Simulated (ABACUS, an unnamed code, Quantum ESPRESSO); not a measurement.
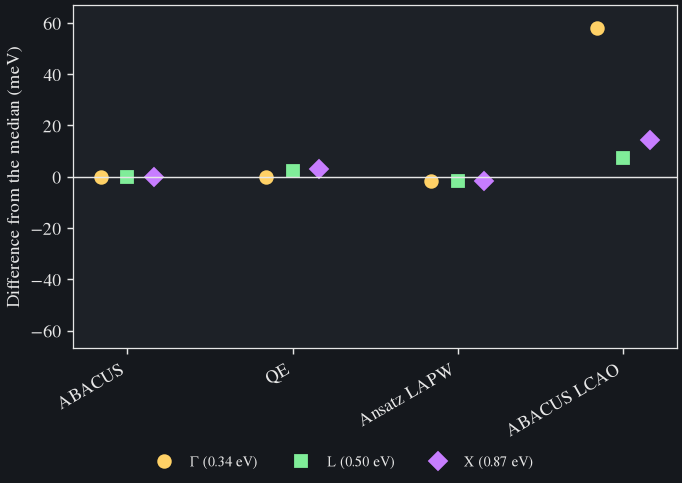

Lowest conduction level at each named k point, counted from the valence-band top at Γ, for zincblende GaSb, space group F-43m, 2 atoms in the primitive cell, volume scaled by a factor 0.96; cubic a = 6.035 Å. Four runs by three programs used PBE (no spin polarisation, no spin-orbit coupling) on the same cell and 8×8×8 k mesh. The plot shows each result less the median of the plane-wave and all-electron runs, which the legend gives. The cell is at 5 GPa in ABACUS.

### What spread should one expect between these programs?

The plane-wave and all-electron programs (ABACUS, unnamed-code LAPW and Quantum ESPRESSO) agree within 5 meV at these points. ABACUS LCAO departs by up to +58 meV (at Γ).

| program | kind | valence electrons | Γ (eV) | L (eV) | X (eV) |
| --- | --- | --- | --- | --- | --- |
| ABACUS | plane waves | 28 | 0.335 | 0.498 | 0.870 |
| Quantum ESPRESSO | plane waves | 28 | 0.335 | 0.500 | 0.873 |
| unnamed-code LAPW | all-electron | – | 0.334 | 0.496 | 0.869 |
| ABACUS LCAO | local basis | 28 | 0.393 | 0.505 | 0.885 |

Settings. PseudoDojo NC SR 0.4.1 PBE standard, 1102 eV cutoff, Fermi-Dirac smearing of 0.05 eV (ABACUS 3.10.1). SSSP 1.3 efficiency PBE, 952 eV cutoff, Fermi-Dirac smearing of 0.05 eV (Quantum ESPRESSO 7.5). all-electron LAPW, Fermi-Dirac smearing of 0.05 eV (unnamed code). PseudoDojo NC SR 0.4.1 PBE standard, TZDP LCAO (the cutoffs set its grid) basis, Fermi-Dirac smearing of 0.05 eV (ABACUS 3.10.1).

Spin-orbit coupling is left out, which matters for Sb. LDA, GGA and most meta-GGA functionals understate gaps. ABACUS LCAO: the atomic orbitals were generated for these runs and aren't a published set. ABACUS LCAO: the basis of atomic orbitals isn't converged, which shifts gaps and empty levels.

Wall time of the runs with 2 atoms in the input: PBE single point in the unnamed code, 19 s on one thread. The times give a sense of scale. The hosts were shared, so the times are rough. The unnamed code was a development build.
